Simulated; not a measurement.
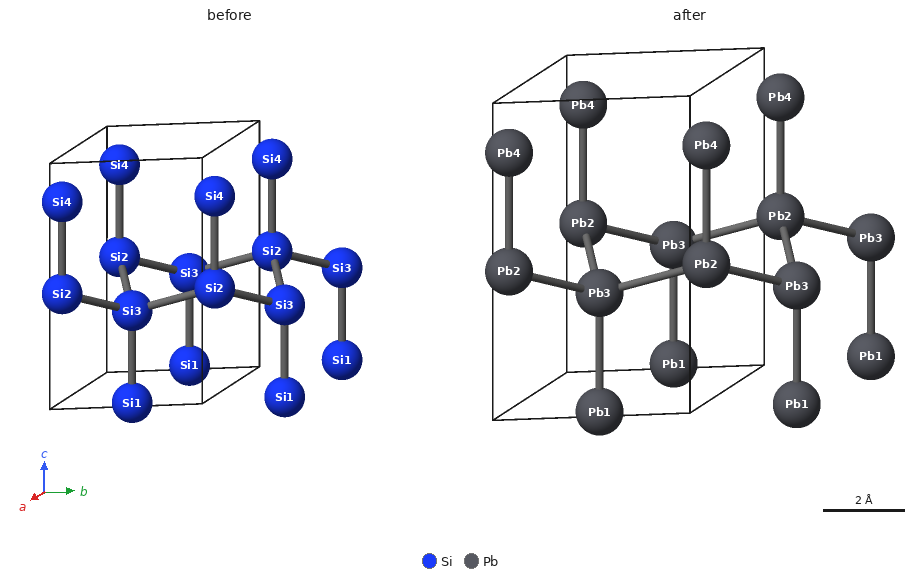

Left: solid Si (set up in P6_3/mmc). Right: the same structure after one change, at the same scale. A ball-and-stick model of the cell of the calculation, repeated 2 × 2 × 1 with one cell outlined, seen slightly off an axis.

Computed with DFT PBE, scalar-relativistic, plane waves, PAW. (plane-wave cutoff 420 eV; k-point mesh 12 × 12 × 6; occupations gaussian; no spin polarisation) Smearing widths differ between the runs.

> What was changed?

Every silicon atom is replaced by lead, which gives Pb. Cell and atoms are relaxed again (to zero pressure within 0.1 GPa, forces under 0.01 eV/Å).

> And its effect?

The volume per atom goes from 20.44 to 44.04 Å³. The drawn cell changes as follows: a = b 3.851 → 4.979 Å (+29.3 %), c 6.365 → 8.206 Å (+28.9 %); the volume changes by +115.4 %. The space group stays P6_3/mmc (No. 194).

Run times: of two of the runs behind this (PBE cell relaxation; inputs of 4 atoms), the shorter took 12 s of wall time and the longer 55 s, on one thread of Intel Xeon 6975P-C (Granite Rapids). The hosts were shared with other jobs. The program was a development build.
